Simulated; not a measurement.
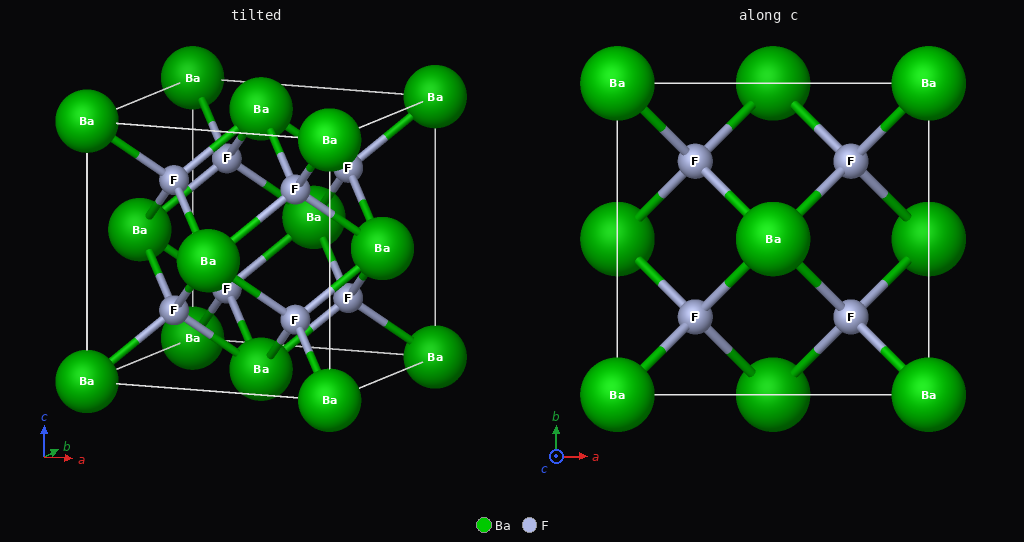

An orthographic ball-and-stick view of the structure, slightly off an axis and along the c axis. The frame is the conventional unit cell; atoms at its boundary are shown with their periodic copies.

BaF2, fluorite (CaF₂ type), space group Fm-3m (No. 225), a = 6.505 Å, b = 6.505 Å, c = 6.505 Å, α = 90.00°, β = 90.00°, γ = 90.00°. Origin of the cell: a structure based on an entry of the Crystallography Open Database. The cell was then strained or its atoms displaced on purpose. The program was used for an electronic-structure calculation on it.

This one geometry was computed with an electronic-structure code (DFT, plane waves, PAW) at three levels of theory: HSE06, PBE and r2SCAN. It was relaxed with r2SCAN and then strained.

Q: How does the band gap change with the level of theory?

A: PBE: a gap of 6.19 eV, indirect; r2SCAN: a gap of 6.79 eV, indirect; HSE06: a gap of 8.09 eV, indirect.

Q: Collect the results in a table.

A:
| level | cutoff (eV) | k-mesh of the run's cell | gap (eV) | pressure (GPa) |
| --- | --- | --- | --- | --- |
| HSE06 | 420 | 6×6×6 | 8.09 | -5.8 |
| PBE | 420 | 8×8×8 | 6.19 | -4.9 |
| r2SCAN | 500 | 8×8×8 | 6.79 | -6.3 |

Gaps are taken on the k-mesh, the band path or extra points of each run.

Wall time of the runs with 3 atoms in the input: PBE single point, 1.7 s; r2SCAN single point, 3.4 s; HSE06 single point, 75 s. They ran on 4 threads of Arm Neoverse N1. Launch command: `dft run input.yaml --threads 4 --pin off --max-ram 5529MiB --backend cpu --events-out ev --progress --plain --runs-dir out`. This isn't a like-for-like benchmark. The hosts were shared with other jobs. The program was a development build.
